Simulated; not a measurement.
Given this structure:

```
Te
1.0
     4.36884    0.00000    0.00000
    -2.18442    3.78353    0.00000
     0.00000    0.00000    5.92500
Te
3
Direct
  0.74500 0.00000 0.33333
  0.00000 0.74500 0.66667
  0.25500 0.25500 0.00000
```

**Summarise the structure in words.**

The element is tellurium. The structure has P3_121 (No. 152) symmetry and a primitive hexagonal lattice. The cell holds three atoms. Around each Te lie two Te in a bent arrangement at 2.76 Å. The bonds build Te chains along [001].

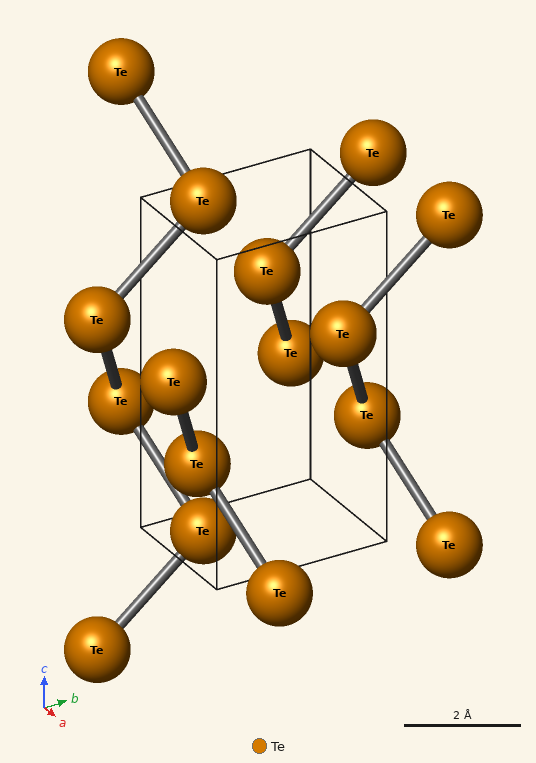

Ball-and-stick drawing of the structure, looking slightly off an axis. The conventional unit cell is drawn as a box. Atoms of adjacent cells appear where they bond to atoms in the box. Colours: tellurium orange.

Provenance: a structure as deposited in the Crystallography Open Database. The cell was then strained or its atoms displaced on purpose. The program was used for an electronic-structure calculation on it.

At this level of theory the cell isn't at rest (compressed, at 5 GPa and force components up to 0.9 eV/Å), so its distances can differ from those at equilibrium, the more so the softer the solid.

The run behind this (3 atoms in its input) took 88 s of wall time on one thread of Intel Xeon Platinum 8375C (Ice Lake), with a peak memory of 0.55 GiB. The command was `dft run input.yaml --threads 1 --pin off --max-ram 4096MiB --backend cpu --events-out ev --progress --plain --runs-dir out`. The host was shared with other jobs. The program was a development build.
